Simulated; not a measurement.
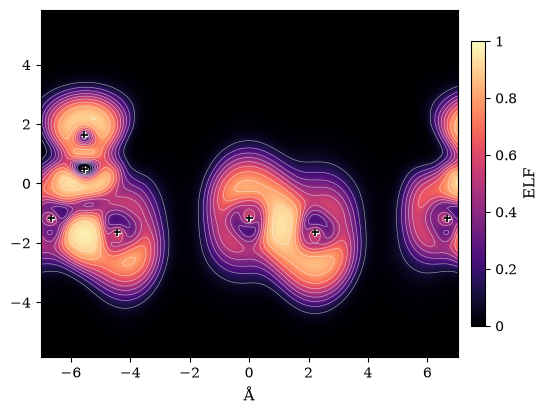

The electron localisation function on a plane through atoms (crosses mark nuclei in the plane).

The calculation used an electronic-structure code, DFT PBE+D3(BJ), scalar-relativistic, plane waves, PAW.

Candidates:
A. ZnSe (slab), a = 4.07 Å, b = 4.07 Å, c = 18.01 Å, α = 90.00°, β = 90.00°, γ = 120.00°. A point of a scan over the structure, not its minimum; PAW files of the earlier set (soft_1).
B. In2As2H (slab), a = 4.32 Å, b = 4.32 Å, c = 21.74 Å, α = 90.00°, β = 90.00°, γ = 120.00°. A point of a scan over the structure, not its minimum; not relaxed (largest force 1.3 eV/Å); computed without spin polarisation; PAW files of the earlier set (soft_1).
C. Si8CO (slab), a = 7.70 Å, b = 7.70 Å, c = 18.47 Å, α = 90.00°, β = 90.00°, γ = 120.00°. A point of a scan over the structure, not its minimum; not relaxed (largest force 1.5 eV/Å); PAW files of the earlier set (soft_1).

Q: Which system is this?

A: Candidate C: Si8CO on the (110) plane of the calculation cell, a cut from vacuum to vacuum, which holds Si, C and O. C–O (1.16 Å): the ELF peaks at about 0.80 between the atoms. Si–C (2.00 Å): the ELF peaks at about 0.95 between the atoms.

Cost: 3 timed runs behind this (PBE+D3(BJ) single point; inputs of 4 to 10 atoms) needed 13 to 58 s of wall time each, on one thread of various AMD EPYC and Intel Xeon processors. Launch command: `dft run input.yaml --threads 1 --pin off --max-ram 3072MiB --backend cpu --events-out ev --progress --plain --runs-dir out`. The hosts were shared, so the times are rough. The program was a development build.
